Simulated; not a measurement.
CsCu2I3

```
CELL_PARAMETERS angstrom
10.05591 0.00000 0.00000
0.00000 13.06627 0.00000
0.00000 0.00000 6.09169
ATOMIC_POSITIONS crystal
Cs 0.00000 0.66231 0.25000
Cs 0.50000 0.16231 0.25000
Cs 0.00000 0.33769 0.75000
Cs 0.50000 0.83769 0.75000
Cu 0.37045 0.50000 0.00000
Cu 0.87045 0.00000 0.00000
Cu 0.12955 0.00000 0.50000
Cu 0.62955 0.50000 0.50000
Cu 0.12955 0.00000 0.00000
Cu 0.62955 0.50000 0.00000
Cu 0.37045 0.50000 0.50000
Cu 0.87045 0.00000 0.50000
I 0.00000 0.12910 0.25000
I 0.50000 0.62910 0.25000
I 0.00000 0.87090 0.75000
I 0.50000 0.37090 0.75000
I 0.22280 0.38440 0.25000
I 0.72280 0.88440 0.25000
I 0.27720 0.11560 0.75000
I 0.77720 0.61560 0.75000
I 0.22280 0.61560 0.75000
I 0.72280 0.11560 0.75000
I 0.27720 0.88440 0.25000
I 0.77720 0.38440 0.25000
```

Space group Cmcm; computed without spin polarisation.

Level of theory: DFT PBEsol, scalar-relativistic, plane waves, PAW.

The density is the valence pseudo-density of a PAW calculation; it isn't the true density close to the nuclei.

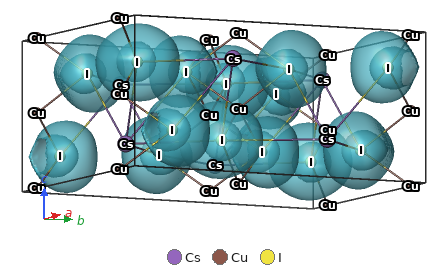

Figure 1. Isosurface of the electron localisation function at 0.6 (cyan), seen at an oblique angle. Core shells and regions of very low density are left out. Sticks mark near contacts.

> What do the ELF domains correspond to?

At this value the surface marks out twelve regions wrapped around I (the valence shell of each), counted in one cell of 24 atoms. Any copies at cell faces, edges or corners count once. Along the contacts the grid gives the following. Cu–I (2.61 Å): the ELF is about 0.50 at the midpoint. Cs–I (3.83 Å): the ELF peaks at about 0.75 in the valence shell of I, 1.3 Å from its nucleus, and drops to about 0.05 between the two atoms: an ionic contact with no shared pair.

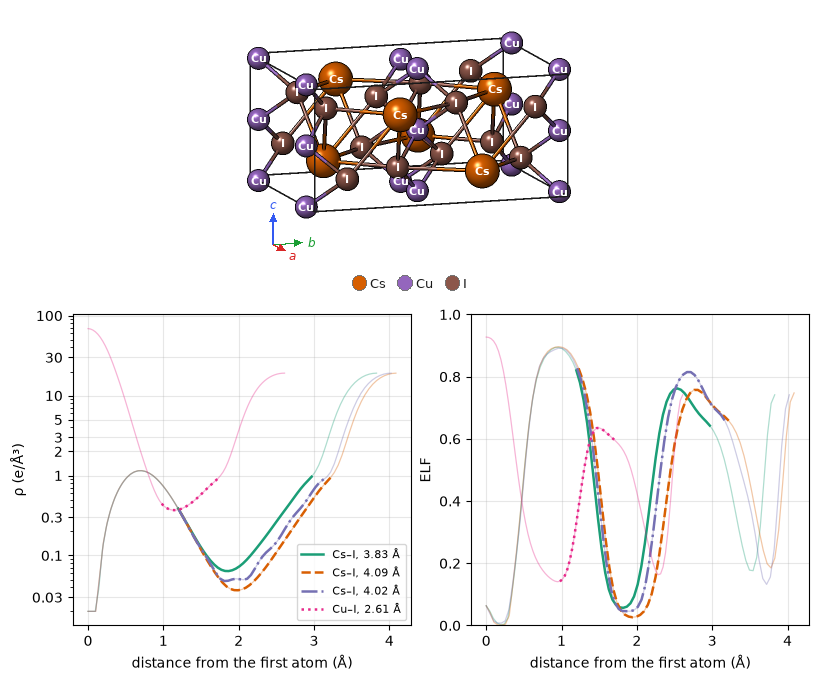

Figure 2. Valence charge density (pseudo) and ELF along straight lines between neighbouring atoms. Thin, pale parts lie inside the atomic spheres. The structure is drawn too.

> Compare the contacts.

Cs–I (3.83 Å): ρ is about 0.07 e/Å³ halfway; the ELF peaks at about 0.75 in the valence shell of I, 1.3 Å from its nucleus, and drops to about 0.05 between the two atoms; a closed-shell, largely ionic contact.
Cs–I (4.09 Å): ρ is about 0.04 e/Å³ halfway; the ELF peaks at about 0.75 in the valence shell of I, 1.3 Å from its nucleus, and drops to about 0 between the two atoms; a largely ionic contact.
Cs–I (4.02 Å): the density is about 0.05 e/Å³ at the midpoint; the ELF peaks at about 0.80 in the valence shell of I, 1.4 Å from its nucleus, and drops to about 0.05 between the two atoms (an ionic contact with no shared pair).
Cu–I (2.61 Å): ρ at the midpoint is about 0.41 e/Å³, with its minimum of 0.37 e/Å³ about 1.1 Å from Cu; the ELF is about 0.50 at the midpoint.

> Does the calculation make it a metal, or give it a gap?

It is gapped, with a Kohn–Sham gap of 1.9 eV at the computed k-points, an upper bound to the gap of this method.

Time and hardware: the PBEsol single point behind this (12 atoms in its input) took 1.8 min on 8 threads of AMD EPYC (Zen 3), with a peak memory of 4.3 GiB. The command was `dft run input.yaml --threads 8 --pin off --max-ram 22528MiB --backend cpu --events-out ev --progress --plain --runs-dir out`. The host was shared with other jobs. The program was a development build.
